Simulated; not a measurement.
**Energy of TiSe2 along a shift of atoms along one path**

System: TiSe2 (P-3m1, 3 atoms in the cell).
Method: DFT LDA+D3(BJ), scalar-relativistic, plane waves, PAW, no spin polarisation.

The 5 runs differ only in the geometry, by a shift of atoms along one path in a fixed cell. The shift s is measured from run 3: Se2 moves along the Cartesian direction (0.00, 0.00, −1.00), and Se3 with it in fixed proportion. The structure derives from an entry of the Crystallography Open Database.

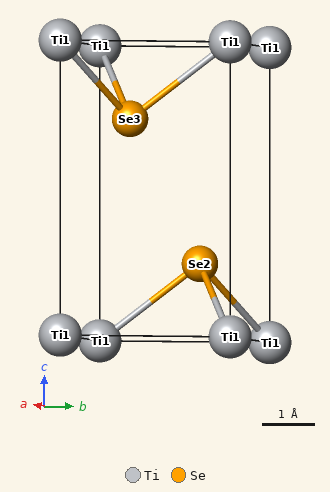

Figure 1. The structure of run 3 (ball-and-stick view of the cell of the calculation, seen at an oblique angle; atoms are numbered from 1 in the order of the input).

### Input of run 3
```yaml
crystal:
  lattice:
    - [3.424983555, 0.0, 0.0]
    - [-1.7124917775, 2.9661227662, 0.0]
    - [0.0, 0.0, 5.6867255921]
  atoms:
    - { symbol: Ti, position: [0.0, 0.0, 0.0] }
    - { symbol: Se, position: [0.3333333333, 0.6666666667, 0.2584774738] }
    - { symbol: Se, position: [0.6666666667, 0.3333333333, 0.7415225262] }
basis:
  ecutwfc: 520.0
kpoints:
  mp_grid: { grid: [15, 15, 8] }
hamiltonian:
  xc: lda
  pseudopotentials: { kind: paw }
  dispersion: d3bj
scf:
  occupations: { method: gaussian, width: 0.15 }
output:
  forces: true
  stress: true
  eigenvalues: true
```

Command:
```bash
dft run input.yaml --threads 2 --pin off --max-ram 4096MiB --backend cpu --events-out ev --progress --plain --runs-dir out
```

Lattice vectors (Å) and fractional positions of run 3:
```
   3.424984    0.000000    0.000000
  -1.712492    2.966123    0.000000
   0.000000    0.000000    5.686726
Ti  0.000000  0.000000  0.000000
Se  0.333333  0.666667  0.258477
Se  0.666667  0.333333  0.741523
```

Run 4 differs from it as follows:
```diff
-    - { symbol: Se, position: [0.3333333333, 0.6666666667, 0.2584774738] }
-    - { symbol: Se, position: [0.6666666667, 0.3333333333, 0.7415225262] }
+    - { symbol: Se, position: [0.3333333333, 0.6666666667, 0.2407304472] }
+    - { symbol: Se, position: [0.6666666667, 0.3333333333, 0.7592695528] }
```

### Results, with one run withheld

| run | shift s of Se2 (Å) | free energy per atom, from the lowest run given (meV) | pressure (GPa) | force along the path (eV/Å) |
| --- | --- | --- | --- | --- |
| 1 | −0.2016 | 70.88 | −8.98 | 3.298 |
| 2 | −0.1008 | 0.00 | −4.61 | 0.878 |
| 3 | 0.0000 | 14.69 | 1.33 | −1.792 |
| 4 | 0.1009 | ? | ? | ? |
| 5 | 0.2017 | 335.65 | 17.66 | −7.944 |

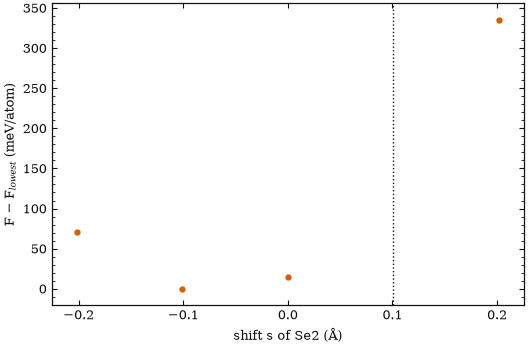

Figure 2. Free energy per atom of the runs given; the dotted line marks run 4.

What should run 4 give?

A quadratic polynomial in the coordinate, fitted to the 4 runs given, misses them by at most 2.52 meV per atom. With x = s + 0.0252, it reads F = 3.0443 + 421.19 x + 4598 x² (meV per atom). At run 4 it gives 129.27 meV per atom, and the run itself gives 123.41. The slope of the fit gives a force −dF/ds of −4.742 eV/Å along the path (summed over the atoms that move), and the printed forces give −4.723 eV/Å. The fit has its minimum at s = −0.0710 Å.

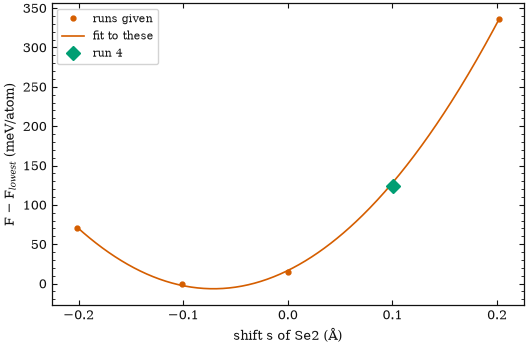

Figure 3. The fit and the withheld run.

### Output, shortened to warnings, some set-up lines, iterations and results (run 4)
```
Warning: the engine holds no damping parameters fitted to this dispersion correction and functional, so the run takes those fitted to pbe (hamiltonian.dispersion, under Limitations)
Basis set: ecut = 520 eV, 1557 PW (Γ)
Symmetry: 12 space group operations
k-points: 192 of 1800
Initial density: superposition of atomic densities (neutral atoms: chi_scale 0, normalization atom), corrected by the library's trained network
[...]
SCF iter   1: F=—  HF=-13221.360036 eV  |F-HF|=—  |Δ(HF+E_count)|=         —  Δρ=5.41e-3  dr2=7.50e-3  ethr=1.77e-3  ⟨swp⟩=4.6  Hψ=18708  notcnv=0
SCF iter   2: F=—  HF=-13221.360602 eV  |F-HF|=—  |Δ(HF+E_count)|=   5.66e-4  Δρ=3.27e-3  dr2=8.66e-3  ethr=1.70e-5  ⟨swp⟩=2.0  Hψ=10920  notcnv=0
SCF iter   3: F=—  HF=-13221.359266 eV  |F-HF|=—  |Δ(HF+E_count)|=   1.34e-3  Δρ=1.27e-3  dr2=1.23e-3  ethr=1.70e-5  ⟨swp⟩=2.1  Hψ=7316  notcnv=0  defer=5
SCF iter   4: F=—  HF=-13221.359104 eV  |F-HF|=—  |Δ(HF+E_count)|=   1.63e-4  Δρ=1.78e-4  dr2=1.53e-5  ethr=2.79e-6  ⟨swp⟩=1.4  Hψ=5255  notcnv=0  defer=5
SCF iter   5: F=—  HF=-13221.359094 eV  |F-HF|=—  |Δ(HF+E_count)|=   9.93e-6  Δρ=2.32e-5  dr2=3.97e-7  ethr=3.47e-8  ⟨swp⟩=2.0  Hψ=9386  notcnv=0  defer=5
SCF iter   6: F=-13221.359094 eV  HF=-13221.359094 eV  |F-HF|=3.04e-8  |Δ(HF+E_count)|=   5.55e-8  Δρ=8.63e-6  dr2=4.06e-8  ethr=2.27e-10  ⟨swp⟩=5.6  Hψ=21740  notcnv=0
SCF 1 converged in 6 iterations: F = -13221.359094 eV  dr2 = 4.06e-8
SCF converged after 6 iterations
Free energy (F): -13221.359094 eV
Harris-Foulkes:  -13221.359094 eV  (|F-HF|=3.04e-8)
Internal energy: -13221.350368 eV  (E = F + TS)
E sigma→0 (E₀):  -13221.354731 eV
Entropy (-TS):   -0.008726 eV (-2.909 meV/atom)
Fermi energy:    11.230339 eV
--- Per-component energies (eV) ---
  E_band       = -863.957941
  E_kinetic    = 521.142953
  E_local      = -5713.585514  (includes V_loc(G=0)·N_el)
  E_nonlocal   = -1168.150294
  E_hartree    = 2782.216170
  E_xc         = -308.925948
  E_vxc        = -325.176842  (∫ρ·V_xc dr)
  E_paw        = -4651.930294  (= ΣΔE_a)
  E_vpaw       = 257.380437  (= ΣTr[D̂ρ^β])
  E_aug_tail   = -0.000380  (compensation charges beyond the density's cutoff)
  E_ewald      = -4685.440790
  E_disp       = -1.436944  (pairwise vdW)
  E_core_change = 4.760675  (= ΣΔE_core)
  E_smearing   = -0.008726  (= −TS)
  E_closure    = -0.000000  (closes the sum)
  Σ components = -13221.359094   (vs F -13221.359094, Δ=0.00e0)
--- Forces (eV/Å), atoms counted from 1 ---
  atom   1  Ti    -0.00000000     0.00000000     0.00000000
  atom   2  Se     0.00000000     0.00000000     2.36126708
  atom   3  Se     0.00000000    -0.00000000    -2.36126708
  max |Σ_I F_I| component: 4.44e-16 eV/Å
--- Stress (GPa, compression-positive) ---
        7.074362       0.000000       0.000000
       -0.000000       7.074362      -0.000000
        0.000000      -0.000000      12.135422
  P = ⅓ Tr σ = 8.7614 GPa (87.614 kbar)
```

Notes on the run: the dispersion correction has no parameters fitted for this combination and takes those fitted for PBE.

Time and hardware: 5 timed runs behind this (LDA+D3(BJ) single point; inputs of 3 atoms) took 17 to 18 s of wall time each (median 17 s), on 2 threads of Arm Neoverse N1. The hosts were shared with other jobs. The program was a development build.
